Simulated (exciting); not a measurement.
# Energy of Yb along an even scaling of the cell

System: Yb (Fm-3m, 1 atom in the cell).
Method: Kohn-Sham DFT of a periodic cell, PBEsol, all-electron LAPW+lo, shipped species files, spin-polarised (exciting sodium).

The 7 runs differ only in the geometry, by an even scaling of the cell at fixed fractional positions. The structure derives from an entry of the Crystallography Open Database.

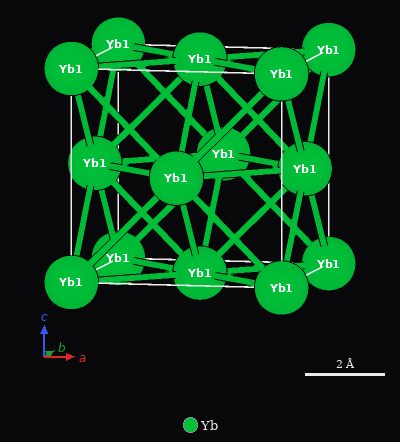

Figure 1. The structure of run 4 (ball-and-stick view of the cell 4 times as large as that of the calculation, set on its symmetry axes, seen slightly off an axis; atoms are numbered from 1 in the order of the input).

### Input of run 4
```
<input>
  <title>Yb</title>
  <structure speciespath="./" tshift="false">
    <crystal scale="1">
      <basevect>0.000000000000 5.183707732461 5.183707732461</basevect>
      <basevect>5.183707732461 0.000000000000 5.183707732461</basevect>
      <basevect>5.183707732461 5.183707732461 0.000000000000</basevect>
    </crystal>
    <species speciesfile="Yb.xml" rmt="2.3">
      <atom coord="0.000000000000 0.000000000000 0.000000000000" bfcmt="0 0 -8"/>
    </species>
  </structure>
  <groundstate do="fromscratch" ngridk="8 8 8" rgkmax="9.5" gmaxvr="14" lmaxapw="10" lmaxmat="10" lmaxvr="8" xctype="GGA_PBE_SOL" stype="Fermi Dirac" swidth="0.00183747" nempty="22" ValenceRelativity="iora*" epsengy="1e-05" epspot="1e-05" maxscl="90" tforce="true" outputlevel="normal">
    <spin reducebf="0.5"/>
  </groundstate>
  <properties>
    <chargedensityplot>
      <plot3d>
        <box grid="20 20 20">
          <origin coord="0 0 0"/>
          <point coord="1 0 0"/>
          <point coord="0 1 0"/>
          <point coord="0 0 1"/>
        </box>
      </plot3d>
    </chargedensityplot>
    <elfplot>
      <plot3d>
        <box grid="20 20 20">
          <origin coord="0 0 0"/>
          <point coord="1 0 0"/>
          <point coord="0 1 0"/>
          <point coord="0 0 1"/>
        </box>
      </plot3d>
    </elfplot>
    <exccplot>
      <plot3d>
        <box grid="20 20 20">
          <origin coord="0 0 0"/>
          <point coord="1 0 0"/>
          <point coord="0 1 0"/>
          <point coord="0 0 1"/>
        </box>
      </plot3d>
    </exccplot>
  </properties>
</input>
```

Command:
```bash
OMP_NUM_THREADS=1 exciting_smp
```

Lattice vectors (Å) and fractional positions of run 4:
```
   0.000000    2.743100    2.743100
   2.743100    0.000000    2.743100
   2.743100    2.743100    0.000000
Yb  0.000000  0.000000  0.000000
```

Run 2 has the same physical settings and fractional positions; its lattice vectors (Å) are:
```
   0.000000    2.706027    2.706027
   2.706027    0.000000    2.706027
   2.706027    2.706027    0.000000
```

### Results, with one run withheld

```tsv
run	volume per atom (Å³)	free energy per atom, from the lowest run given (meV)
1	38.805	0.00
2	39.630	?
3	40.456	30.85
4	41.281	47.25
5	42.107	64.44
6	42.933	82.21
7	43.758	101.67
```

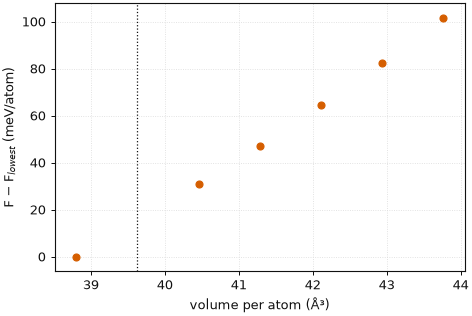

Figure 2. Free energy per atom of the runs given; the dotted line marks run 2.

What should run 2 give?

A cubic polynomial in V^(−2/3) (the Birch–Murnaghan form), fitted to the 6 runs given, misses them by at most 0.19 meV per atom. With x = V^(−2/3) − 0.08342 Å⁻², it reads F = 51.731 − 15265 x + 5.8906e+05 x² − 3.5225e+07 x³ (meV per atom). At run 2 it gives 15.27 meV per atom, and the run itself gives 14.99. The fit has no minimum inside this range.

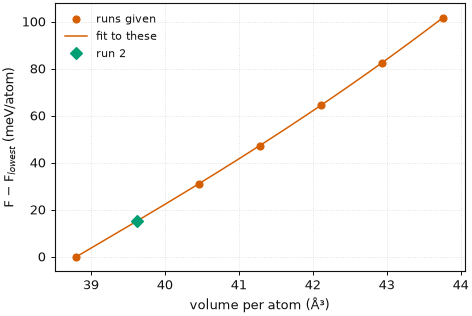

Figure 3. The fit and the withheld run.

### Some lines of the output (run 2)
```
[...]
 DOS at Fermi energy (states/Ha/cell)       :        26.29844306
 Absolute change in total energy   (target) :  0.293964E-03  ( 0.100000E-04)
 Total energy                               :    -14071.55921227
 Fermi energy                               :         0.19387115
 DOS at Fermi energy (states/Ha/cell)       :        26.29852557
 Absolute change in total energy   (target) :  0.362498E-04  ( 0.100000E-04)
 Total energy                               :    -14071.55921017
 DOS at Fermi energy (states/Ha/cell)       :        26.29853867
 Absolute change in total energy   (target) :  0.209598E-05  ( 0.100000E-04)
 Total energy                               :    -14071.55921142
 DOS at Fermi energy (states/Ha/cell)       :        26.29851934
 Absolute change in total energy   (target) :  0.124753E-05  ( 0.100000E-04)
 Total energy                               :    -14071.55921173
 DOS at Fermi energy (states/Ha/cell)       :        26.29852640
```

Notes: Points of doubt noted for this run: forces with spin.

Wall-clock times: PBEsol equation of state (6 runs), 2.5 to 2.9 min each; PBEsol single point, 3.3 min. They ran on one thread of Arm Neoverse V1. The times give a sense of scale, and aren't a controlled comparison. The hosts were shared, so the times are rough.
